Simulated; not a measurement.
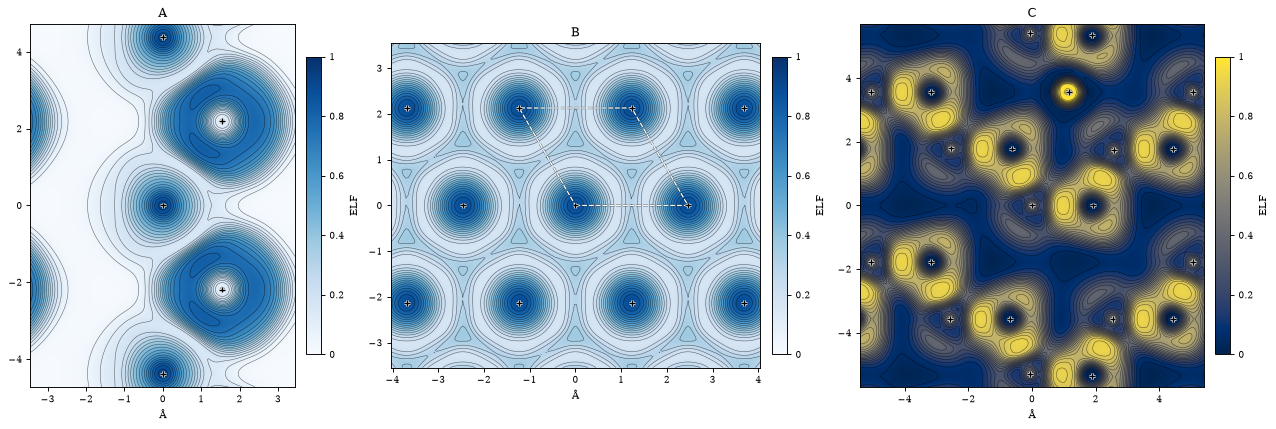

The ELF of 3 systems, each on a plane through atoms (crosses mark nuclei in the plane).

Computed with DFT PBE, scalar-relativistic, plane waves, PAW.

System 1: LiSi16C16 (cell with a defect), the (110) plane of the calculation cell. Spin-polarised.

```xyz
33
Lattice="3.0941 -5.3592 0.0000 -6.1882 0.0000 0.0000 0.0000 0.0000 -10.1293" Properties=species:S:1:pos:R:3 pbc="T T T"
Si    0.0002   -1.7878   -0.6302
Si    1.4944   -4.4980   -0.5586
Si   -3.0939   -1.7267   -0.5585
Si   -1.4938   -4.4980   -0.5586
Si   -1.5481   -0.8939   -5.6955
Si    0.0002   -3.5757   -5.6955
Si   -4.6395   -0.8939   -5.6955
Si   -3.0938   -3.5742   -5.6946
Si   -1.5093   -2.6594   -3.2038
Si   -3.0938   -0.0014   -3.1598
Si    1.5099   -2.6594   -3.2038
Si    0.0003   -0.0447   -3.2038
Si   -1.5511   -2.6835   -8.2140
Si   -3.0938   -0.0014   -8.1683
Si   -4.6366   -2.6835   -8.2140
Si   -3.0938   -5.3557   -8.2140
C     0.0003   -1.7878   -2.5344
C     1.5426   -4.4701   -2.5158
C    -3.0938   -1.7824   -2.5158
C    -1.5421   -4.4701   -2.5158
C    -1.5429   -0.8969   -7.5913
C     0.0003   -3.5698   -7.5913
C    -4.6447   -0.8969   -7.5913
C    -3.0938   -3.5742   -7.5935
C     0.0003   -0.0023   -5.0724
C     1.5466   -2.6806   -5.0724
C    -3.0938   -0.0014   -5.0537
C    -1.5460   -2.6806   -5.0724
C    -3.0938   -5.3574  -10.1261
C    -4.6381   -2.6826  -10.1261
C    -3.0938   -0.0014  -10.0576
C    -1.5495   -2.6826  -10.1261
Li   -3.0938   -3.5742   -1.7942
```

System 2: Fe, the (001) plane of the conventional cell. Space group P6₃/mmc; a cell that goes back to a database of computed crystals (as listed there, or changed since), not necessarily the ambient phase; computed without spin polarisation.

System 3: CdSe, the (011) plane of the conventional cell. Space group F-43m; a cell that goes back to a database of computed crystals (as listed there, or changed since), not necessarily the ambient phase.

```
Cd Se
1.0
     6.19618    0.00000    0.00000
     0.00000    0.00000   -6.19618
     0.00000    6.19618    0.00000
Cd Se
4 4
Direct
  0.50000 0.50000 0.00000
  0.00000 0.50000 0.50000
  0.00000 0.00000 0.00000
  0.50000 0.00000 0.50000
  0.25000 0.75000 0.25000
  0.75000 0.75000 0.75000
  0.75000 0.25000 0.25000
  0.25000 0.25000 0.75000
```

**Which map belongs to which system?**

Panel A is system 3, CdSe: the plane holds Cd and Se. Cd–Se (2.68 Å): the ELF is about 0.40 at the midpoint and 0.15 at its lowest between the atoms. Panel B is system 2, Fe: the plane holds Fe. Fe–Fe (2.46 Å): the ELF is about 0.30 at the midpoint. Panel C is system 1, LiSi16C16: the plane holds Si, C and Li. Si–C (1.84 Å): the ELF peaks at about 0.95 between the atoms.

Wall time of the runs: PBE cell relaxation (2 runs, 2 atoms), 29 to 52 s each on one thread; PBE relaxation (33 atoms), 66 s on 4 threads. They ran on various Intel Xeon processors. Launch command of the longest: `dft run input.yaml --threads 4 --pin off --max-ram 10240MiB --backend cpu --events-out ev --progress --plain --runs-dir out`. The times give a sense of scale, and aren't a controlled comparison. The hosts were shared with other jobs. The program was a development build.
